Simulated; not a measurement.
**What a change does: single-point calculation on CdH$_{2}$O$_{2}$**

System: CdH$_{2}$O$_{2}$ (P-3m1, 5 atoms in the cell).
Method of run 1: DFT PBE+D3(BJ), scalar-relativistic, plane waves, PAW, no spin polarisation.

The structure derives from a Materials Project entry. Text and figures count atoms from 1; the logs count them from 0 in places.

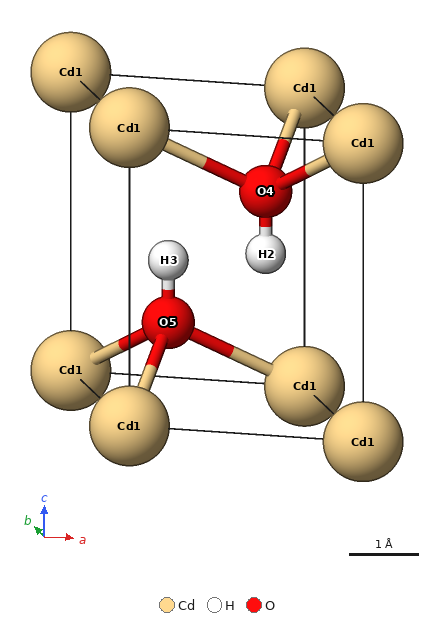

Figure 1. The input geometry (ball-and-stick view of the cell of the calculation, seen slightly off an axis; atoms are numbered from 1 in the order of the input).

**The input, run 1**
```yaml
crystal:
  lattice:
    - [3.5682588542, 0.0, 0.0]
    - [-1.7841294271, 3.090202815, 0.0]
    - [0.0, 0.0, 4.5036899113]
  atoms:
    - { symbol: Cd, position: [0.0, 0.0, 0.0] }
    - { symbol: H, position: [0.6666666667, 0.3333333333, 0.55096072] }
    - { symbol: H, position: [0.3333333333, 0.6666666667, 0.44903928] }
    - { symbol: O, position: [0.6666666667, 0.3333333333, 0.759372] }
    - { symbol: O, position: [0.3333333333, 0.6666666667, 0.240628] }
basis:
  ecutwfc: 420
kpoints:
  mp_grid: { grid: [9, 9, 6] }
hamiltonian:
  xc: pbe
  dispersion: d3bj
scf:
  occupations: { method: gaussian, width: 0.05 }
output:
  forces: true
  stress: true
  eigenvalues: true
```

Hardware: 1 thread of an Arm (aarch64) CPU, shared host.

**Output, shortened to warnings, some set-up lines, iterations and results (run 1)**
```
Basis set: ecut = 420 eV, 969 PW (Γ), exchange–correlation on 48×48×64 points (8 copies of the dense FFT grid, shifted against one another)
Symmetry: 12 space group operations
k-points: 62 of 486
Initial density: superposition of atomic densities (neutral atoms: chi_scale 0, normalization atom), corrected by the library's trained network
[...]
SCF iter   1: F=—  HF=-9421.851153 eV  |F-HF|=—  |Δ(HF+E_count)|=         —  Δρ=1.46e-3  dr2=8.82e-4  ethr=1.77e-3  ⟨swp⟩=5.9  Hψ=5799  notcnv=0
SCF iter   2: F=—  HF=-9421.850871 eV  |F-HF|=—  |Δ(HF+E_count)|=   2.82e-4  Δρ=7.70e-4  dr2=2.21e-4  ethr=2.59e-6  ⟨swp⟩=2.4  Hψ=2717  notcnv=0
SCF iter   3: F=—  HF=-9421.850688 eV  |F-HF|=—  |Δ(HF+E_count)|=   1.84e-4  Δρ=3.42e-4  dr2=7.42e-5  ethr=6.50e-7  ⟨swp⟩=2.0  Hψ=2108  notcnv=0
SCF iter   4: F=—  HF=-9421.850703 eV  |F-HF|=—  |Δ(HF+E_count)|=   1.57e-5  Δρ=9.03e-5  dr2=6.58e-6  ethr=2.18e-7  ⟨swp⟩=2.3  Hψ=1877  notcnv=0
SCF iter   5: F=—  HF=-9421.850707 eV  |F-HF|=—  |Δ(HF+E_count)|=   3.45e-6  Δρ=3.93e-5  dr2=7.91e-7  ethr=1.94e-8  ⟨swp⟩=2.2  Hψ=1959  notcnv=0
SCF iter   6: F=-9421.850707 eV  HF=-9421.850707 eV  |F-HF|=5.46e-8  |Δ(HF+E_count)|=   6.92e-7  Δρ=1.12e-5  dr2=6.24e-8  ethr=2.94e-10  ⟨swp⟩=3.7  Hψ=5855  notcnv=0
SCF 1 converged in 6 iterations: F = -9421.850707 eV  dr2 = 6.24e-8
SCF converged after 6 iterations
Free energy (F): -9421.850707 eV
Harris-Foulkes:  -9421.850707 eV  (|F-HF|=5.46e-8)
Internal energy: -9421.850707 eV  (E = F + TS)
E sigma→0 (E₀):  -9421.850707 eV
Fermi energy:    6.995658 eV
--- Per-component energies (eV) ---
  E_band       = -522.145715
  E_kinetic    = 885.204685
  E_local      = -4490.667232  (includes V_loc(G=0)·N_el)
  E_nonlocal   = 136.612471
  E_hartree    = 1998.241845
  E_xc         = -341.203921
  E_vxc        = -431.656537  (∫ρ·V_xc dr)
  E_paw        = -4404.051090  (= ΣΔE_a)
  E_vpaw       = -618.117715  (= ΣTr[D̂ρ^β])
  E_aug_tail   = 0.002254  (compensation charges beyond the density's cutoff)
  E_ewald      = -3205.333214
  E_disp       = -0.656506  (pairwise vdW)
  E_smearing   = -0.000000  (= −TS)
  E_closure    = 0.000000  (closes the sum)
  Σ components = -9421.850707   (vs F -9421.850707, Δ=0.00e0)
--- Forces (eV/Å), atoms counted from 1 ---
  atom   1  Cd    -0.00000000    -0.00000000     0.00000000
  atom   2  H     -0.00000000    -0.00000000    -1.79758582
  atom   3  H      0.00000000     0.00000000     1.79758582
  atom   4  O      0.00000000     0.00000000     1.76989850
  atom   5  O     -0.00000000    -0.00000000    -1.76989850
  max |Σ_I F_I| component: 4.70e-18 eV/Å
--- Stress (GPa, compression-positive) ---
       -0.504349       0.000000       0.000000
       -0.000000      -0.504349       0.000000
        0.000000       0.000000      11.776671
  P = ⅓ Tr σ = 3.5893 GPa (35.893 kbar)
```

Run 2 used a changed input.

**The two runs side by side**

| quantity | run 1 | run 2 |
| --- | --- | --- |
| outcome | converged | converged |
| free energy per atom (eV) | −1884.3701 | −1884.3715 |
| gap on the mesh (eV) | 1.78 | 1.59 |
| pressure (GPa) | 3.59 | −5.27 |
| volume per atom (Å³) | 9.93 | 10.55 |
| largest force (eV/Å) | 1.798 | 1.005 |
| SCF iterations | 6 | 6 |
| irreducible k-points | 62 | 62 |
| plane waves at Γ | 969 | 993 |
| wall time (shared host) | 3 s | 3 s |

Which change of the input explains these differences?

The change (lines with − go, lines with + come):
```diff
-    - [0.0, 0.0, 4.5036899113]
+    - [0.0, 0.0, 4.7822686687]
```

With the same functional and potentials, run 2 lies 1.4 meV per atom lower. The gap on the mesh goes from 1.78 to 1.59 eV. The pressure goes from 3.59 to −5.27 GPa. The largest force goes from 1.798 to 1.005 eV/Å. The volume per atom goes from 9.93 to 10.55 Å³. The number of SCF iterations is the same. The plane waves at Γ go from 969 to 993.

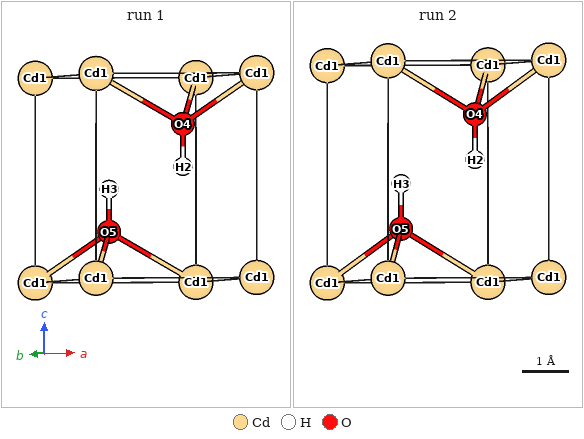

Figure 2. The two input geometries at one scale (ball-and-stick view of the cell of the calculation, seen at an oblique angle). The atoms keep their places relative to the cell (all moves are under 0.005 Å). Cell: a = b stay at 3.568 Å, c 4.504 → 4.782 Å (+6.2 %). Volume +6.2 %. Among the contacts that change: H2–O4 0.939 → 0.997 Å, Cd1–O4 2.328 → 2.360 Å.

**Output, shortened to warnings, some set-up lines, iterations and results (run 2)**
```
Basis set: ecut = 420 eV, 993 PW (Γ), exchange–correlation on 48×48×64 points (8 copies of the dense FFT grid, shifted against one another)
Symmetry: 12 space group operations
k-points: 62 of 486
Initial density: superposition of atomic densities (neutral atoms: chi_scale 0, normalization atom), corrected by the library's trained network
[...]
SCF iter   1: F=—  HF=-9421.856952 eV  |F-HF|=—  |Δ(HF+E_count)|=         —  Δρ=1.41e-3  dr2=9.55e-4  ethr=1.77e-3  ⟨swp⟩=5.9  Hψ=5712  notcnv=0
SCF iter   2: F=—  HF=-9421.857924 eV  |F-HF|=—  |Δ(HF+E_count)|=   9.72e-4  Δρ=7.65e-4  dr2=1.85e-4  ethr=2.81e-6  ⟨swp⟩=2.2  Hψ=2680  notcnv=0
SCF iter   3: F=—  HF=-9421.857687 eV  |F-HF|=—  |Δ(HF+E_count)|=   2.36e-4  Δρ=3.06e-4  dr2=5.46e-5  ethr=5.43e-7  ⟨swp⟩=2.0  Hψ=1678  notcnv=0
SCF iter   4: F=—  HF=-9421.857603 eV  |F-HF|=—  |Δ(HF+E_count)|=   8.39e-5  Δρ=6.88e-5  dr2=3.59e-6  ethr=1.61e-7  ⟨swp⟩=2.0  Hψ=1983  notcnv=0
SCF iter   5: F=—  HF=-9421.857605 eV  |F-HF|=—  |Δ(HF+E_count)|=   2.02e-6  Δρ=3.05e-5  dr2=4.48e-7  ethr=1.06e-8  ⟨swp⟩=2.5  Hψ=2113  notcnv=0
SCF iter   6: F=-9421.857606 eV  HF=-9421.857606 eV  |F-HF|=5.61e-8  |Δ(HF+E_count)|=   6.38e-7  Δρ=9.02e-6  dr2=4.66e-8  ethr=2.94e-10  ⟨swp⟩=6.1  Hψ=5623  notcnv=0
SCF 1 converged in 6 iterations: F = -9421.857606 eV  dr2 = 4.66e-8
SCF converged after 6 iterations
Free energy (F): -9421.857606 eV
Harris-Foulkes:  -9421.857606 eV  (|F-HF|=5.61e-8)
Internal energy: -9421.857606 eV  (E = F + TS)
E sigma→0 (E₀):  -9421.857606 eV
Fermi energy:    6.138731 eV
--- Per-component energies (eV) ---
  E_band       = -543.568654
  E_kinetic    = 880.142245
  E_local      = -4656.572813  (includes V_loc(G=0)·N_el)
  E_nonlocal   = 135.621134
  E_hartree    = 2072.222629
  E_xc         = -340.000831
  E_vxc        = -430.038837  (∫ρ·V_xc dr)
  E_paw        = -4403.204954  (= ΣΔE_a)
  E_vpaw       = -617.156351  (= ΣTr[D̂ρ^β])
  E_aug_tail   = 0.002401  (compensation charges beyond the density's cutoff)
  E_ewald      = -3109.453171
  E_disp       = -0.614246  (pairwise vdW)
  E_smearing   = -0.000000  (= −TS)
  E_closure    = -0.000000  (closes the sum)
  Σ components = -9421.857606   (vs F -9421.857606, Δ=0.00e0)
--- Forces (eV/Å), atoms counted from 1 ---
  atom   1  Cd    -0.00000000    -0.00000000     0.00000000
  atom   2  H     -0.00000000     0.00000000     1.00460048
  atom   3  H      0.00000000    -0.00000000    -1.00460048
  atom   4  O      0.00000000    -0.00000000    -0.65395558
  atom   5  O      0.00000000     0.00000000     0.65395558
  max |Σ_I F_I| component: 1.81e-20 eV/Å
--- Stress (GPa, compression-positive) ---
       -2.992284      -0.000000       0.000000
        0.000000      -2.992284      -0.000000
        0.000000      -0.000000      -9.829490
  P = ⅓ Tr σ = -5.2714 GPa (-52.714 kbar)
```
